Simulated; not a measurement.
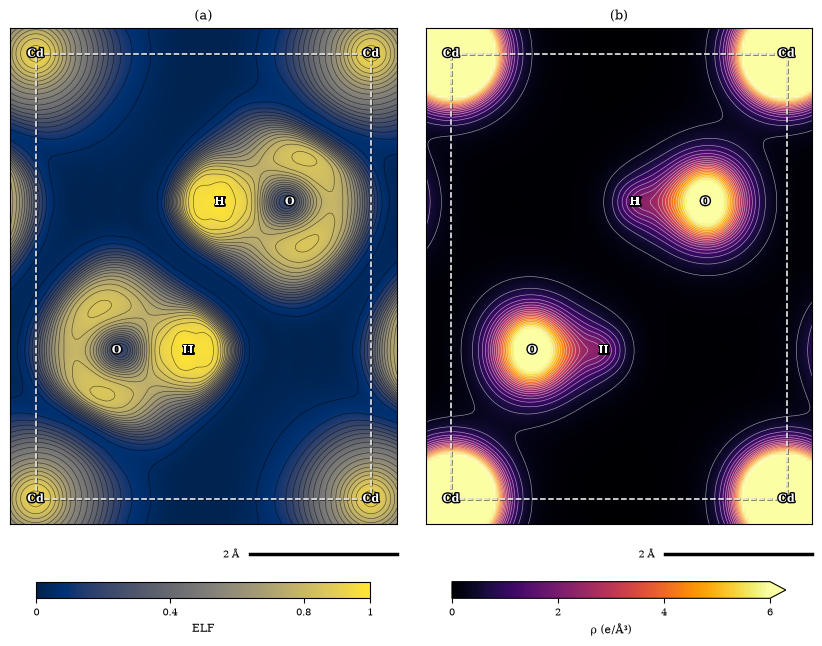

CdH₂O₂. (a) ELF; (b) valence electron density on the (110) plane of the conventional cell.

Space group P-3m1; a cell that goes back to a database of computed crystals (as listed there, or changed since), not necessarily the ambient phase; started from the database structure prototype, which need not be the ambient phase.

Method: DFT, PBE0, plane waves, PAW.

The calculation's input:

```
crystal:
  lattice:
    - [3.5019706953, 0.0, 0.0]
    - [-1.7509853477, 3.0327955854, 0.0]
    - [0.0, 0.0, 4.5691751487]
  atoms:
    - { symbol: Cd, position: [0.0, 0.0, 0.0] }
    - { symbol: H, position: [0.6666666667, 0.3333333333, 0.5468707618] }
    - { symbol: H, position: [0.3333333333, 0.6666666667, 0.4531292382] }
    - { symbol: O, position: [0.6666666667, 0.3333333333, 0.7582064997] }
    - { symbol: O, position: [0.3333333333, 0.6666666667, 0.2417935003] }
kpoints:
  mp_grid: { grid: [6, 6, 4] }
  band_path:
    path:
      - [0.0, 0.0, 0.0]
      - [0.5, 0.0, 0.0]
      - [0.3333333333, 0.3333333333, 0.0]
      - [0.0, 0.0, 0.5]
      - [0.5, 0.0, 0.5]
      - [0.3333333333, 0.3333333333, 0.5]
      - [0.0, 0.5, 0.0]
    npoints: 1
hamiltonian:
  xc: pbe0
scf:
  occupations: { method: fixed }
  n_extra_bands: 5
output:
  forces: true
  stress: true
  eigenvalues: true
  write_density: true
  write_potential: true
  elf: true
  volumetric_format: npy
```

Launched as:

```sh
dft run input.yaml --threads 4 --pin off --max-ram 5529MiB --backend cpu --events-out ev --progress --plain --runs-dir out
```

Below, planes, directions and counts refer to the conventional cell (a = 3.50 Å, b = 3.50 Å, c = 4.57 Å, α = 90.00°, β = 90.00°, γ = 120.00°).

Read the bonding off the picture.

The section cuts through Cd, H and O sites. O–H (0.97 Å): the density is about 3.8 e/Å³ at the midpoint; the ELF climbs to about 1 towards the hydrogen, as it does in any bond to H (a covalent bond by its length). Cd–O (2.30 Å): the density is about 0.38 e/Å³ at the midpoint; the ELF peaks at about 0.85 in the valence shell of O, 0.6 Å from its nucleus, and drops to about 0.10 between the two atoms; no shared electron pair shows on this line. Between the atoms the lowest density in this plane is 0.01 e/Å³. The features right at Cd lie inside the PAW spheres, where the map follows smoothed inner orbitals and isn't to be read closely.

Does the calculation make it a metal, or give it a gap?

It is gapped, with a Kohn–Sham gap of 4.1 eV on the k-point mesh (the band edges may lie off the mesh, which would make the gap smaller).

The PBE0 single point behind this (5 atoms in its input) took 49 s (wall time) on 4 threads of Arm Neoverse N1, with a peak memory of 1.3 GiB. The host was shared, so the time is rough. The program was a development build.
